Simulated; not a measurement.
## Geometry relaxation, with input and output: InP₃ (part 1 of 2)

The run: geometry relaxation of InP₃ (R-3m, 8 atoms in the cell). Method and program: DFT r2SCAN, scalar-relativistic, plane waves, PAW, no spin polarisation.

The structure derives from an entry of the Crystallography Open Database.

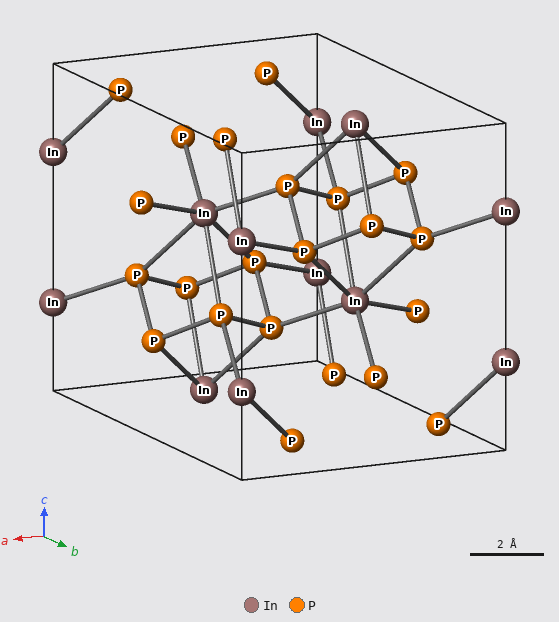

*The starting structure (ball-and-stick view of the cell 3 times as large as that of the calculation, set on its symmetry axes, seen at an oblique angle). An atom can appear more than once, as a periodic image.*

Near neighbours in the periodic cell (some may lie outside the picture): In has 6 P at 2.67 to 2.92 Å; P has 2 In at 2.67 to 2.92 Å and 2 P at 2.21 Å.

**Summary**

- outcome: converged
- space group (tolerance 0.01 Å): R-3m (166)
- electrons treated: 56
- free energy: −15779.7830 eV
- Fermi energy: 7.902 eV
- gap on the k-point mesh: none (metallic)
- pressure: 0.00 GPa
- final volume: 163.39 Å³
- largest force (length of the vector) at the end: 0.003 eV/Å
- final cell: a = 5.479 Å, b = 5.479 Å, c = 5.479 Å, α = 86.14°, β = 86.14°, γ = 86.14°
- hardware: 2 threads of Intel Xeon (Sapphire Rapids), 32 GiB of memory available, shared host
- wall time: 34 s (CPU time 65 s)
- peak memory: 0.85 GiB

**The input**
```yaml
crystal:
  lattice:
    - [3.7411720025, 2.1599666627, 3.3712094509]
    - [-3.7411720025, 2.1599666627, 3.3712094509]
    - [0.0, -4.3199333254, 3.3712094509]
  atoms:
    - { symbol: In, position: [0.2699245501, 0.2699245501, 0.2699245501] }
    - { symbol: In, position: [0.7300754499, 0.7300754499, 0.7300754499] }
    - { symbol: P, position: [0.7982725774, 0.2443957956, 0.7982725774] }
    - { symbol: P, position: [0.7982725774, 0.7982725774, 0.2443957956] }
    - { symbol: P, position: [0.2443957956, 0.7982725774, 0.7982725774] }
    - { symbol: P, position: [0.2017274226, 0.7556042044, 0.2017274226] }
    - { symbol: P, position: [0.7556042044, 0.2017274226, 0.2017274226] }
    - { symbol: P, position: [0.2017274226, 0.2017274226, 0.7556042044] }
basis:
  ecutwfc: 500
kpoints:
  mp_grid: { grid: [6, 6, 6] }
hamiltonian:
  xc: r2scan
scf:
  occupations: { method: gaussian, width: 0.1 }
output:
  forces: true
  stress: true
  eigenvalues: true
  write_density: true
  write_potential: true
  elf: true
  volumetric_format: npy
relax:
  adjacent_minimum: "off"
  f_tol: 0.005
  max_steps: 80
  cell: { stress_tol: 0.05 }
```

Launched with:
```bash
dft run input.yaml --threads 2 --pin off --max-ram 5120MiB --backend cpu --events-out ev --progress --plain --runs-dir out
```

**Output**
```
Engine: dft, x86_64-unknown-linux-gnu
Pseudopotentials: kind: paw
Pseudopotential: In, paw, valence charge 13, recommended cutoff 500 eV (meta_gga), In.paw
Pseudopotential: P, paw, valence charge 5, recommended cutoff 500 eV (meta_gga), P.paw
Functional definition: r2SCAN
  parameter k0 = 0.174
  parameter k1 = 0.065
  parameter a1 = 4.9479
  exchange = r2scan_x(k0 = k0, k1 = k1, a1 = a1)
  correlation = r2scan_c
Crystal: 8 atoms, lattice volume = 163.453 Å³
Basis set: ecut = 500 eV, 4123 PW (Γ), exchange–correlation on 160×160×160 points (64 copies of the dense FFT grid, shifted against one another)
Bands: 36, of which v1, the nominal top of the filled ones, is band 28 counted from 1 (27 counted from 0)
Symmetry: 12 space group operations
Space group: R-3m (ITA 166), of the structure as read, at distance tolerance 5.5e-5 Å
k-points: 32 of 216
Non-local potential: In, projectors of the file, l = 0: 2, l = 1: 2, l = 2: 2, l = 3: 2
Non-local potential: P, projectors of the file, l = 0: 2, l = 1: 2, l = 2: 2
PAW form: soft (Blöchl's): semilocal exchange-correlation on the pseudo side does not see the compensation charge
PAW frozen core: In, regenerated for the run's functional (the file was generated under x = pbe(κ = 0.804, μ = 0.2195149727645171), c = pbe(β = 0.06672455060314922))
PAW frozen core: P, regenerated for the run's functional (the file was generated under x = pbe(κ = 0.804, μ = 0.2195149727645171), c = pbe(β = 0.06672455060314922))
PAW one-centre angular grid: In, 590 points (default); XC on 289 of its mesh's 2783 points in the sphere
PAW one-centre angular grid: P, 302 points (default); XC on 160 Gauss nodes
Initial density: superposition of atomic densities (neutral atoms: chi_scale 0, normalization atom), corrected by the library's trained network
Initial wavefunctions: pseudopotential atomic-orbital guess
Functional: x = r2scan, c = r2scan; τ floored in thin density (d = 2e-4 eV/Å³)
SCF iter   1: F=—  HF=-15779.711572 eV  |F-HF|=—  |Δ(HF+E_count)|=         —  Δρ=6.62e-3  dr2=4.92e-2  dr2_τ=5.03e-2  ethr=1.77e-3  ⟨swp⟩=9.4  Hψ=6405  notcnv=0
preconditioner: auto → Kerker (q_TF=auto, 2.282 Å⁻¹)  [metal: Δε(μ)=0.023 eV  Ē_g=12.313 eV  σ=0.100 eV  W_gap=0.13  n_scr=26 (ndim 8)  ℏωp=21.7 eV  f_vac=0.000  D(μ)=1.41/eV (n_scr^D=6)]
SCF iter   2: F=—  HF=-15779.781400 eV  |F-HF|=—  |Δ(HF+E_count)|=   6.98e-2  Δρ=3.55e-3  dr2=1.31e-2  dr2_τ=3.22e-4  ethr=8.78e-5  ⟨swp⟩=2.0  Hψ=2489  notcnv=0  defer=67
SCF iter   3: F=—  HF=-15779.782399 eV  |F-HF|=—  |Δ(HF+E_count)|=   1.00e-3  Δρ=8.57e-4  dr2=9.46e-4  dr2_τ=4.17e-5  ethr=2.33e-5  ⟨swp⟩=2.2  Hψ=1990  notcnv=0  defer=67
SCF iter   4: F=—  HF=-15779.782779 eV  |F-HF|=—  |Δ(HF+E_count)|=   3.79e-4  Δρ=1.60e-4  dr2=5.81e-5  dr2_τ=1.17e-6  ethr=1.69e-6  ⟨swp⟩=2.8  Hψ=2032  notcnv=0  defer=67
SCF iter   5: F=—  HF=-15779.782791 eV  |F-HF|=—  |Δ(HF+E_count)|=   1.22e-5  Δρ=3.20e-5  dr2=3.74e-6  dr2_τ=9.85e-8  ethr=1.04e-7  ⟨swp⟩=2.0  Hψ=1851  notcnv=0  defer=67
SCF iter   6: F=—  HF=-15779.782791 eV  |F-HF|=—  |Δ(HF+E_count)|=   2.91e-9  Δρ=1.02e-5  dr2=3.67e-7  dr2_τ=1.59e-8  ethr=6.69e-9  ⟨swp⟩=2.8  Hψ=2205  notcnv=0  defer=67
SCF iter   7: F=-15779.782791 eV  HF=-15779.782791 eV  |F-HF|=9.94e-9  |Δ(HF+E_count)|=   1.97e-8  Δρ=3.75e-6  dr2=5.59e-8  dr2_τ=1.71e-9  ethr=1.79e-10  ⟨swp⟩=17.8  Hψ=9704  notcnv=0
SCF 1 converged in 7 iterations: F = -15779.782791 eV  dr2 = 5.59e-8
  greatest PAW one-centre occupation: 0.983 electrons in one spin orbital (limit 2), on the In atom at site 1 (counted from 0), in its partial waves of l = 2
relax step   1: F+E_penalty+E_count = -15779.78279089 eV  Δ(F+E_penalty+E_count) = +0.000e0 eV  max|allowed force component| = 2.359e-2 eV/Å  Δτ_max = 0.0000 Å  P = -0.025 GPa  Ω = 163.453 Å³  (7 SCF iters, dr2 threshold 1.00e-7 eV, accepted)
Crystal: 8 atoms, lattice volume = 163.471 Å³
Initial density: handed on by an earlier stage of this run
Initial wavefunctions: those handed on with the density
iter 1 solved again at ethr=4.61e-7 eV; its pass at ethr=3.10e-3 eV (dr2=2.58e-4 eV) is discarded
SCF iter   1: F=—  HF=-15779.781936 eV  |F-HF|=—  |Δ(HF+E_count)|=         —  Δρ=3.72e-4  dr2=2.47e-4  dr2_τ=9.69e-4  ethr=4.61e-7  ⟨swp⟩=3.0  Hψ=6044  notcnv=0
preconditioner: auto → Kerker (q_TF=auto, 2.282 Å⁻¹)  [metal: Δε(μ)=0.057 eV  Ē_g=12.254 eV  σ=0.100 eV  W_gap=0.30  n_scr=26 (ndim 8)  ℏωp=21.7 eV  f_vac=0.000  D(μ)=1.70/eV (n_scr^D=6)]
SCF iter   2: F=—  HF=-15779.782895 eV  |F-HF|=—  |Δ(HF+E_count)|=   9.59e-4  Δρ=1.72e-4  dr2=4.16e-5  dr2_τ=1.90e-6  ethr=4.41e-7  ⟨swp⟩=2.2  Hψ=2063  notcnv=0
SCF iter   3: F=—  HF=-15779.782897 eV  |F-HF|=—  |Δ(HF+E_count)|=   2.75e-6  Δρ=8.85e-5  dr2=1.41e-5  dr2_τ=1.99e-7  ethr=7.43e-8  ⟨swp⟩=2.1  Hψ=1444  notcnv=0
SCF iter   4: F=—  HF=-15779.782904 eV  |F-HF|=—  |Δ(HF+E_count)|=   6.66e-6  Δρ=1.87e-5  dr2=1.21e-6  dr2_τ=1.59e-8  ethr=2.51e-8  ⟨swp⟩=2.0  Hψ=1599  notcnv=0
SCF iter   5: F=—  HF=-15779.782904 eV  |F-HF|=—  |Δ(HF+E_count)|=   5.19e-8  Δρ=5.01e-6  dr2=9.00e-8  dr2_τ=5.18e-10  ethr=2.15e-9  ⟨swp⟩=2.0  Hψ=2060  notcnv=0
SCF iter   6: F=-15779.782904 eV  HF=-15779.782904 eV  |F-HF|=6.58e-9  |Δ(HF+E_count)|=   4.87e-9  Δρ=1.63e-6  dr2=1.36e-8  dr2_τ=4.81e-10  ethr=6.21e-11  ⟨swp⟩=13.1  Hψ=8898  notcnv=0
SCF 2 converged in 6 iterations: F = -15779.782904 eV  dr2 = 1.36e-8
relax step   2: F+E_penalty+E_count = -15779.78290399 eV  Δ(F+E_penalty+E_count) = -1.131e-4 eV  max|allowed force component| = 1.205e-2 eV/Å  Δτ_max = 0.0043 Å  P = -0.051 GPa  Ω = 163.471 Å³  energy of the carried Pulay correction = -1.995e-6 eV  (6 SCF iters, dr2 threshold 3.48e-8 eV, accepted)
Crystal: 8 atoms, lattice volume = 163.386 Å³
iter 1 solved again at ethr=4.34e-8 eV; its pass at ethr=3.10e-3 eV (dr2=2.43e-5 eV) is discarded
SCF iter   1: F=—  HF=-15779.782942 eV  |F-HF|=—  |Δ(HF+E_count)|=         —  Δρ=1.09e-4  dr2=1.93e-5  dr2_τ=6.50e-5  ethr=4.34e-8  ⟨swp⟩=3.0  Hψ=6228  notcnv=0
preconditioner: auto → Kerker (q_TF=auto, 2.282 Å⁻¹)  [metal: Δε(μ)=0.055 eV  Ē_g=12.256 eV  σ=0.100 eV  W_gap=0.28  n_scr=26 (ndim 8)  ℏωp=21.7 eV  f_vac=0.000  D(μ)=1.65/eV (n_scr^D=6)]
SCF iter   2: F=—  HF=-15779.783028 eV  |F-HF|=—  |Δ(HF+E_count)|=   8.61e-5  Δρ=6.18e-5  dr2=6.99e-6  dr2_τ=1.31e-7  ethr=3.44e-8  ⟨swp⟩=2.0  Hψ=2052  notcnv=0
SCF iter   3: F=—  HF=-15779.783028 eV  |F-HF|=—  |Δ(HF+E_count)|=   3.39e-7  Δρ=3.03e-5  dr2=2.06e-6  dr2_τ=2.25e-8  ethr=1.25e-8  ⟨swp⟩=2.2  Hψ=1571  notcnv=0
SCF iter   4: F=—  HF=-15779.783029 eV  |F-HF|=—  |Δ(HF+E_count)|=   2.33e-7  Δρ=6.42e-6  dr2=1.33e-7  dr2_τ=1.33e-9  ethr=3.67e-9  ⟨swp⟩=2.0  Hψ=1634  notcnv=0
SCF iter   5: F=-15779.783029 eV  HF=-15779.783029 eV  |F-HF|=1.98e-9  |Δ(HF+E_count)|=   2.70e-8  Δρ=1.70e-6  dr2=9.42e-9  dr2_τ=7.81e-11  ethr=4.57e-11  ⟨swp⟩=12.8  Hψ=9051  notcnv=0
SCF 3 converged in 5 iterations: F = -15779.783029 eV  dr2 = 9.42e-9
relax step   3: F+E_penalty+E_count = -15779.78302873 eV  Δ(F+E_penalty+E_count) = -1.247e-4 eV  max|allowed force component| = 2.611e-3 eV/Å  Δτ_max = 0.0010 Å  P = -0.002 GPa  Ω = 163.386 Å³  energy of the carried Pulay correction = +7.094e-6 eV  (5 SCF iters, dr2 threshold 2.56e-8 eV, accepted)
Initial wavefunctions: pseudopotential atomic-orbital guess (no wavefunctions were taken with the density)
iter 1 solved again at ethr=5.19e-7 eV; its pass at ethr=3.10e-3 eV (dr2=2.91e-4 eV) is discarded
SCF iter   1: F=—  HF=-15779.783021 eV  |F-HF|=—  |Δ(HF+E_count)|=         —  Δρ=2.07e-6  dr2=1.07e-8  dr2_τ=4.57e-10  ethr=5.19e-7  ⟨swp⟩=4.0  Hψ=9729  notcnv=0
eigensolver tolerance schedule: the retry pair's looser diagonalisation over-reported the residual by 27109.72 of it (diagonalisation noise at an unbounded share of the residual, at the tolerance the schedule requests for it); recorded, not acted on — ethr = c·dr2/N_el stays at c = 1.0e-1
SCF iter   2: F=—  HF=-15779.783022 eV  |F-HF|=—  |Δ(HF+E_count)|=   1.07e-6  Δρ=1.21e-6  dr2=5.56e-9  dr2_τ=9.31e-11  ethr=1.91e-11  ⟨swp⟩=4.8  Hψ=3110  notcnv=0
SCF iter   3: F=—  HF=-15779.783022 eV  |F-HF|=—  |Δ(HF+E_count)|=  2.38e-10  Δρ=6.26e-7  dr2=1.56e-9  dr2_τ=5.51e-11  ethr=9.93e-12  ⟨swp⟩=2.3  Hψ=1540  notcnv=0
SCF iter   4: F=—  HF=-15779.783022 eV  |F-HF|=—  |Δ(HF+E_count)|=  1.38e-10  Δρ=4.13e-7  dr2=1.35e-10  dr2_τ=3.17e-11  ethr=2.78e-12  ⟨swp⟩=3.0  Hψ=2135  notcnv=0
SCF iter   5: F=-15779.783022 eV  HF=-15779.783022 eV  |F-HF|=7.28e-12  |Δ(HF+E_count)|=  9.09e-11  Δρ=1.23e-7  dr2=2.14e-11  dr2_τ=1.12e-12  ethr=1.00e-12  ⟨swp⟩=11.4  Hψ=7054  notcnv=0
SCF 4 converged in 5 iterations: F = -15779.783022 eV  dr2 = 2.14e-11
relax step   4: F+E_penalty+E_count = -15779.78302169 eV  Δ(F+E_penalty+E_count) = +7.033e-6 eV  max|allowed force component| = 2.621e-3 eV/Å  Δτ_max = 0.0000 Å  P = -0.002 GPa  Ω = 163.386 Å³  stress off target by 4.89e-3 GPa  SCF on the basis re-selected at this cell (its energy is not comparable with the rows above)  (5 SCF iters)
```

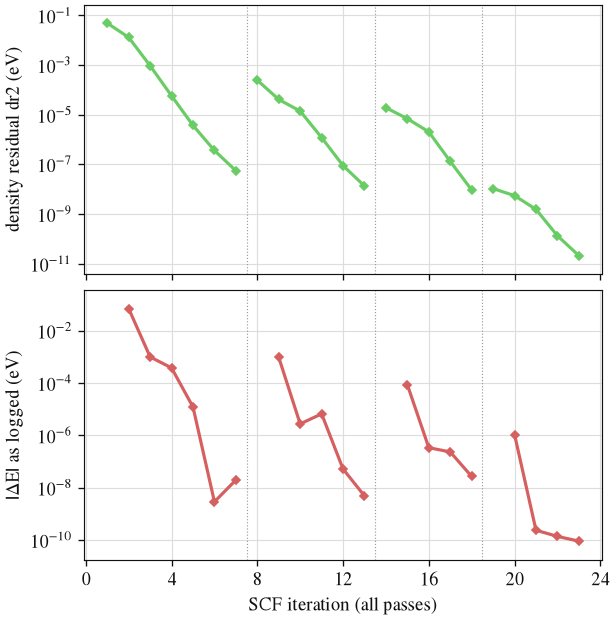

*Convergence of the self-consistent field: density residual dr2 and size of the energy change against the SCF iteration. The dotted lines part the SCF passes of the relaxation: geometry steps, rejected trials and re-solves on a re-selected basis.*

The passes take 7, 6, 5 and 5 iterations.

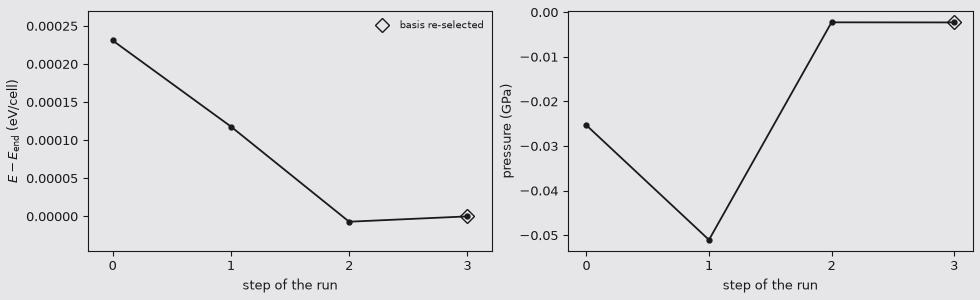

*Progress of the relaxation, step by step (the first geometry is step 0 here and step 1 in the log).*

No atom moves by more than 0.005 Å relative to the cell. The space group stays R-3m (No. 166). After 2 geometry steps the energy has fallen by 0.2 meV per cell of the calculation. Largest force component: 0.024 eV/Å at the start, 0.0026 eV/Å at the end. The pressure goes from −0.03 to 0.00 GPa. A last SCF at the same geometry on a re-selected plane-wave basis shifts the energy by +0.0 meV per cell of the calculation.
